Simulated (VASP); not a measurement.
Density-of-states run, with input and output: LaZn (part 1 of 2)

- system: LaZn (Pm-3m, 2 atoms in the cell)
- method: Kohn-Sham DFT of a periodic cell, r2SCAN, DFT+U, VASP PAW PBE potentials, recommended, no spin polarisation (VASP 6.6.1)

The structure derives from an entry of the Crystallography Open Database.

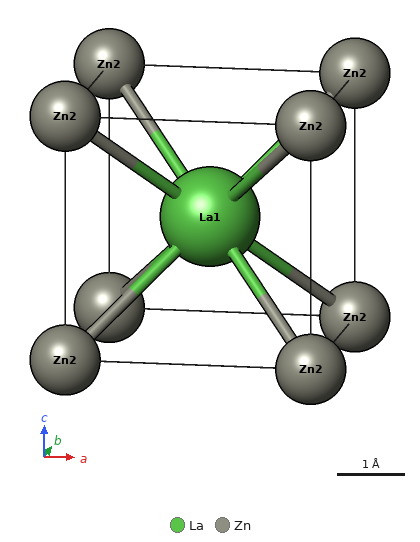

The structure as given in the input (ball-and-stick view of the cell of the calculation, seen slightly off an axis; atoms are numbered from 1 in the order of the input).

## INCAR
```
  ALGO = Normal
  EDIFF = 1E-6
  ENCUT = 520
  ISIF = 2
  ISMEAR = -5
  LASPH = True
  LCHARG = False
  LDAU = True
  LDAUJ = 0 0
  LDAUL = 3 -1
  LDAUPRINT = 1
  LDAUTYPE = 2
  LDAUU = 4 0
  LMAXMIX = 6
  LMIXTAU = True
  LORBIT = 11
  LREAL = False
  LWAVE = False
  METAGGA = R2SCAN
  NBANDS = 18
  NEDOS = 2001
  NELM = 100
  PREC = Accurate
  SIGMA = 0.1
```

## KPOINTS
```
k-points
0
Gamma
  7 7 7
```

## POSCAR
```
LaZn
1.0
    3.7500000000      0.0000000000      0.0000000000
    0.0000000000      3.7500000000      0.0000000000
    0.0000000000      0.0000000000      3.7500000000
La Zn
1 1
Cartesian
    1.8750000000      1.8750000000      1.8750000000
    0.0000000000      0.0000000000      0.0000000000
```

Machine: 1 thread of AMD EPYC (Zen 3), 1656 GiB of memory available, shared host.

Launched with:
```bash
cat potpaw_PBE.64/La/POTCAR potpaw_PBE.64/Zn/POTCAR > POTCAR
mpirun -np 1 vasp_std > vasp.out
```

## OSZICAR
```
N       E                     dE             d eps       ncg     rms          rms(c)
DAV:   1     0.148669687697E+03    0.14867E+03   -0.10031E+04   736   0.199E+03
DAV:   2    -0.226460956200E+02   -0.17132E+03   -0.16765E+03   928   0.320E+02
DAV:   3    -0.432277423105E+02   -0.20582E+02   -0.20273E+02  1126   0.130E+02
DAV:   4    -0.442443541925E+02   -0.10166E+01   -0.10103E+01  1328   0.216E+01
DAV:   5    -0.442883518580E+02   -0.43998E-01   -0.44002E-01  1064   0.396E+00    0.373E+00
DAV:   6    -0.388552981722E+02    0.54331E+01   -0.36621E+00   952   0.260E+01    0.329E+00
DAV:   7    -0.391382078504E+02   -0.28291E+00   -0.14704E+00  1262   0.114E+01    0.154E+00
DAV:   8    -0.391682628552E+02   -0.30055E-01   -0.85937E-02  1224   0.245E+00    0.958E-01
DAV:   9    -0.391592039995E+02    0.90589E-02   -0.73936E-02  1296   0.230E+00    0.348E-01
DAV:  10    -0.391708668181E+02   -0.11663E-01   -0.43923E-02  1120   0.218E+00    0.159E-01
DAV:  11    -0.391738206098E+02   -0.29538E-02   -0.12409E-02  1020   0.860E-01    0.791E-02
DAV:  12    -0.391764978905E+02   -0.26773E-02   -0.22711E-03  1064   0.334E-01    0.485E-02
DAV:  13    -0.391769980716E+02   -0.50018E-03   -0.13984E-03  1302   0.317E-01    0.181E-02
DAV:  14    -0.391770090356E+02   -0.10964E-04   -0.12505E-04  1316   0.921E-02    0.144E-02
DAV:  15    -0.391770877167E+02   -0.78681E-04   -0.23930E-05   822   0.332E-02    0.798E-03
DAV:  16    -0.391779374424E+02   -0.84973E-03   -0.80968E-03  1020   0.521E-01    0.891E-02
DAV:  17    -0.391777251712E+02    0.21227E-03   -0.51526E-04  1298   0.174E-01    0.892E-02
DAV:  18    -0.391852784704E+02   -0.75533E-02   -0.39832E-02  1010   0.114E+00    0.275E-01
DAV:  19    -0.391766637283E+02    0.86147E-02   -0.59629E-02  1052   0.146E+00    0.706E-02
DAV:  20    -0.391770738335E+02   -0.41011E-03   -0.61785E-03  1356   0.337E-01    0.791E-03
DAV:  21    -0.391770959511E+02   -0.22118E-04   -0.14896E-04   854   0.692E-02    0.362E-03
DAV:  22    -0.391770977854E+02   -0.18344E-05   -0.16693E-05  1382   0.249E-02    0.440E-03
DAV:  23    -0.391770972329E+02    0.55255E-06   -0.82904E-07   690   0.551E-03
   1 F= -.39177097E+02 E0= -.39177097E+02  d E =0.000000E+00
```

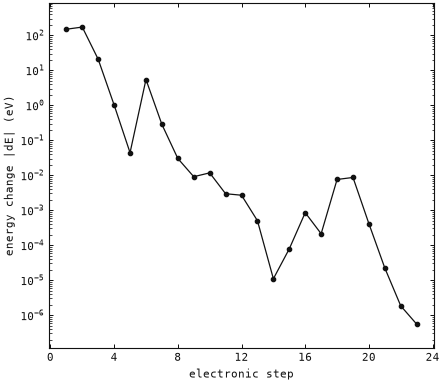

Convergence of the self-consistent field: energy change |dE| against the electronic step. It takes 23 electronic steps. The density is held fixed in the first few steps, and dE rises again when its update begins.

## Parts of OUTCAR
```
EDIFF = 1E-6
   ENCUT = 520
   ISIF = 2
   ISMEAR = -5
   LASPH = True
   LORBIT = 11
   LREAL = False
   METAGGA = R2SCAN
   NELM = 100
   PREC = Accurate

 ion  position               nearest neighbor table
   1  0.500  0.500  0.500-   2 3.25   2 3.25   2 3.25   2 3.25   2 3.25   2 3.25   2 3.25   2 3.25

   2  0.000  0.000  0.000-   1 3.25   1 3.25   1 3.25   1 3.25   1 3.25   1 3.25   1 3.25   1 3.25

  LATTYP: Found a simple cubic cell.
 ALAT       =     3.7500000000

  Lattice vectors:

 A1 = (   3.7500000000,   0.0000000000,   0.0000000000)
 A2 = (   0.0000000000,   3.7500000000,   0.0000000000)
 A3 = (   0.0000000000,   0.0000000000,   3.7500000000)

Analysis of symmetry for initial positions (statically):
=====================================================================
 Subroutine PRICEL returns:
 Original cell was already a primitive cell.

 Routine SETGRP: Setting up the symmetry group for a
 simple cubic supercell.

 Subroutine GETGRP returns: Found 48 space group operations
 (whereof 48 operations were pure point group operations)
 out of a pool of 48 trial point group operations.

The static configuration has the point symmetry O_h .

Analysis of symmetry for dynamics (positions and initial velocities):
=====================================================================
 Subroutine PRICEL returns:
 Original cell was already a primitive cell.

 Routine SETGRP: Setting up the symmetry group for a
 simple cubic supercell.

 Subroutine GETGRP returns: Found 48 space group operations
 (whereof 48 operations were pure point group operations)
 out of a pool of 48 trial point group operations.

The dynamic configuration has the point symmetry O_h .

 Subroutine INISYM returns: Found 48 space group operations
 (whereof 48 operations are pure point group operations),
 and found     1 'primitive' translations

----------------------------------------------------------------------------------------

                                     Primitive cell

  volume of cell :      52.7344

  direct lattice vectors                    reciprocal lattice vectors
     3.750000000  0.000000000  0.000000000     0.266666667  0.000000000  0.000000000
     0.000000000  3.750000000  0.000000000     0.000000000  0.266666667  0.000000000
     0.000000000  0.000000000  3.750000000     0.000000000  0.000000000  0.266666667

  length of vectors
     3.750000000  3.750000000  3.750000000     0.266666667  0.266666667  0.266666667

  position of ions in fractional coordinates (direct lattice)
     0.500000000  0.500000000  0.500000000
     0.000000000  0.000000000  0.000000000

  ion indices of the primitive-cell ions
   primitive index   ion index
                 1           1
                 2           2

----------------------------------------------------------------------------------------

 KPOINTS: k-points

Automatic generation of k-mesh.
 Grid dimensions read from file:
 generate k-points for:    7    7    7

 Generating k-lattice:

  Cartesian coordinates                     Fractional coordinates (reciprocal lattice)
     0.038095238  0.000000000  0.000000000     0.142857143  0.000000000  0.000000000
     0.000000000  0.038095238  0.000000000     0.000000000  0.142857143  0.000000000
     0.000000000  0.000000000  0.038095238     0.000000000  0.000000000  0.142857143

  Length of vectors
     0.038095238  0.038095238  0.038095238

  Shift w.r.t. Gamma in fractional coordinates (k-lattice)
     0.000000000  0.000000000  0.000000000

 TETIRR: Found    163 inequivalent tetrahedra from     2058

 Subroutine IBZKPT returns following result:
 ===========================================

 Found     20 irreducible k-points:

 Following reciprocal coordinates:
            Coordinates               Weight
  0.000000  0.000000  0.000000      1.000000
  0.142857  0.000000  0.000000      6.000000
  0.285714  0.000000  0.000000      6.000000
  0.428571  0.000000  0.000000      6.000000
  0.142857  0.142857  0.000000     12.000000
  0.285714  0.142857  0.000000     24.000000
  0.428571  0.142857  0.000000     24.000000
  0.285714  0.285714  0.000000     12.000000
  0.428571  0.285714  0.000000     24.000000
  0.428571  0.428571  0.000000     12.000000
  0.142857  0.142857  0.142857      8.000000
  0.285714  0.142857  0.142857     24.000000
  0.428571  0.142857  0.142857     24.000000
  0.285714  0.285714  0.142857     24.000000
  0.428571  0.285714  0.142857     48.000000
  0.428571  0.428571  0.142857     24.000000
  0.285714  0.285714  0.285714      8.000000
  0.428571  0.285714  0.285714     24.000000
  0.428571  0.428571  0.285714     24.000000
  0.428571  0.428571  0.428571      8.000000
   k-points           NKPTS =     20   k-points in BZ     NKDIM =     20   number of bands    NBANDS=     18
   number of dos      NEDOS =   2001   number of ions     NIONS =      2
   total plane-waves  NPLWV =  21952
   dimension x,y,z NGX =    28 NGY =   28 NGZ =   28
   dimension x,y,z NGXF=    56 NGYF=   56 NGZF=   56
   ions per type =               1   1
   NGX,Y,Z   is equivalent  to a cutoff of  12.41, 12.41, 12.41 a.u.
   NGXF,Y,Z  is equivalent  to a cutoff of  24.83, 24.83, 24.83 a.u.
 SYSTEM =  unknown system
   PREC   = accura    normal or accurate (medium, high low for compatibility)
   ISTART =      0    job   : 0-new  1-cont  2-samecut
   ICHARG =      2    charge: 1-file 2-atom 10-const
   ISPIN  =      1    spin polarized calculation?
   LNONCOLLINEAR =      F non collinear calculations
   LSORBIT =      F    spin-orbit coupling
   LASPH  =      T    aspherical Exc in radial PAW
   ENCUT  =  520.0 eV  38.22 Ry    6.18 a.u.   6.97  6.97  6.97*2*pi/ulx,y,z
   NELM   =    100;   NELMIN=  2; NELMDL= -5     # of ELM steps
   EDIFF  = 0.1E-05   stopping-criterion for ELM
   LREAL  =      F    real-space projection
   EDIFFG = 0.1E-04   stopping-criterion for IOM
   NSW    =      0    number of steps for IOM
   IBRION =     -1    ionic relax: 0-MD 1-quasi-New 2-CG
   NFREE  =      0    steps in history (QN), initial steepest desc. (CG)
   ISIF   =      2    stress and relaxation
   ISYM   =      2    0-nonsym 1-usesym 2-fastsym
   POTIM  = 0.5000    time-step for ionic-motion
   TEBEG  =    0.0;   TEEND  =   0.0 temperature during run
   PSTRESS=    0.0 pullay stress
   NELECT =      23.0000    total number of electrons
   NUPDOWN=      -1.0000    fix difference up-down
   EMIN   =  10.00;   EMAX   =-10.00  energy-range for DOS
   EFERMI =   0.00;   METHOD = LEGACY
   ISMEAR =    -5;   SIGMA  =   0.10  broadening in eV -4-tet -1-fermi 0-gaus
   EFERMI_NEDOS =   21; number of points for ismear=-14 and -15
   IALGO  =     38    algorithm
   IMIX   =      4    mixing-type and parameters
     AMIX     =   0.40;   BMIX     =  1.00
     AMIX_MAG =   1.60;   BMIX_MAG =  1.00
  volume/ion in A,a.u.               =      26.37       177.93
  Fermi-wavevector in a.u.,A,eV,Ry     =   1.241517  2.346128 20.971553  1.541366
  Thomas-Fermi vector in A             =   2.375912
   LORBIT       =     11    0 simple, 1 ext, 2 COOP (PROOUT), +10 PAW based schemes
 LDA+U is selected, type is set to LDAUTYPE =  2
   angular momentum for each species LDAUL =     3   -1
   U (eV)           for each species LDAUU =   4.0  0.0
   J (eV)           for each species LDAUJ =   0.0  0.0
   METAGGA = R2SCAN    functional components
   LHFCALC =     F    Hartree Fock is set to
   AEXX    =    0.0000 exact exchange contribution
   IVDW    =     0    specifies the selected vdW correction
   LEPSILON=     F    determine dielectric tensor
   LRPA    =     F    only Hartree local field effects (RPA)
 non-spin polarized calculation
 Fermi weights with tetrahedron method with Bloechl corrections
  energy-cutoff  :      520.00
  volume of cell :       52.73
 maximum number of plane-waves:      1433
 NGX is ok and might be reduce to    28
   NGX = 13   NGY = 13   NGZ = 13

atom =   1  type =  1  l = 3

 onsite density matrix

spin component  1

  0.0029 -0.0000 -0.0016  0.0000  0.0000  0.0000 -0.0000
 -0.0000  0.0024 -0.0000 -0.0000 -0.0000 -0.0000  0.0000
 -0.0016 -0.0000  0.0037  0.0000  0.0000  0.0000 -0.0000
  0.0000 -0.0000  0.0000  0.0016 -0.0000 -0.0000  0.0000
  0.0000 -0.0000  0.0000 -0.0000  0.0037 -0.0000  0.0016
  0.0000 -0.0000  0.0000 -0.0000 -0.0000  0.0050  0.0000
 -0.0000  0.0000 -0.0000  0.0000  0.0016  0.0000  0.0029

spin component  2

  0.0029 -0.0000 -0.0016  0.0000  0.0000  0.0000 -0.0000
 -0.0000  0.0024 -0.0000 -0.0000 -0.0000 -0.0000  0.0000
 -0.0016 -0.0000  0.0037  0.0000  0.0000  0.0000 -0.0000
  0.0000 -0.0000  0.0000  0.0016 -0.0000 -0.0000  0.0000
  0.0000 -0.0000  0.0000 -0.0000  0.0037 -0.0000  0.0016
  0.0000 -0.0000  0.0000 -0.0000 -0.0000  0.0050  0.0000
 -0.0000  0.0000 -0.0000  0.0000  0.0016  0.0000  0.0029

 occupancies and eigenvectors
```

Cost: the VASP run behind this (2 atoms in its input) took 2.3 min of wall time on one MPI rank of AMD EPYC 7R13 (Zen 3). The machine was shared with other jobs, which can slow a run.
